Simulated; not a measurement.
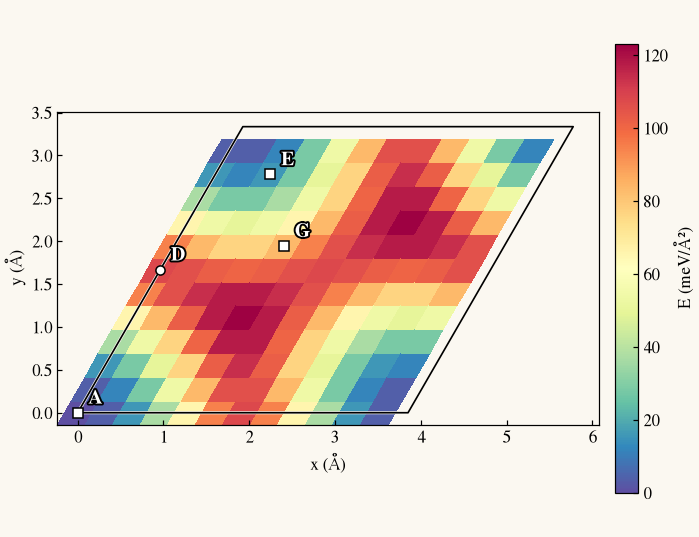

Si (P6_3/mmc, No. 194; 8 atoms in the cell). Gamma surface: rigid slide across a plane, one fault a cell; the plane is (0 0 1) of the conventional cell. Places are given modulo a cell vector. The map is drawn in real space over the plane of the slide. Nothing is relaxed (rigid halves, spacing across the cut fixed). Grid: 12 × 12 points; 19 points were computed and 125 follow by symmetry. Energies: meV/Å², counted from the lowest grid point. The band gap closes in part of the range. Method: DFT PBE, scalar-relativistic, plane waves, PAW. Settings: cutoff 420 eV, k-mesh 10×10×3 in the order of the run's cell vectors, gaussian smearing 0.05 eV, no spin polarisation.

In the figure: one coloured cell a grid point, the outline of one cell of the plane, lettered points.

### Is E the lowest point of the computed grid?

No. E lies 16 meV/Å² above the lowest grid point, which is at (0/12, 0/12) of the cell vectors.

### Rank the lettered points by energy, lowest first.

A (0 meV/Å²), E (16 meV/Å²), G (83 meV/Å²), D (108 meV/Å²).

PAW datasets: the set soft_1.

The run behind this (8 atoms in its input) needed 13 min of wall time on 2 threads of Arm Neoverse N1. The command was `dft run input.yaml --threads 2 --pin off --max-ram 4096MiB --backend cpu --events-out ev --progress --plain --runs-dir out`. The host was shared, so the time is rough. The program was a development build.
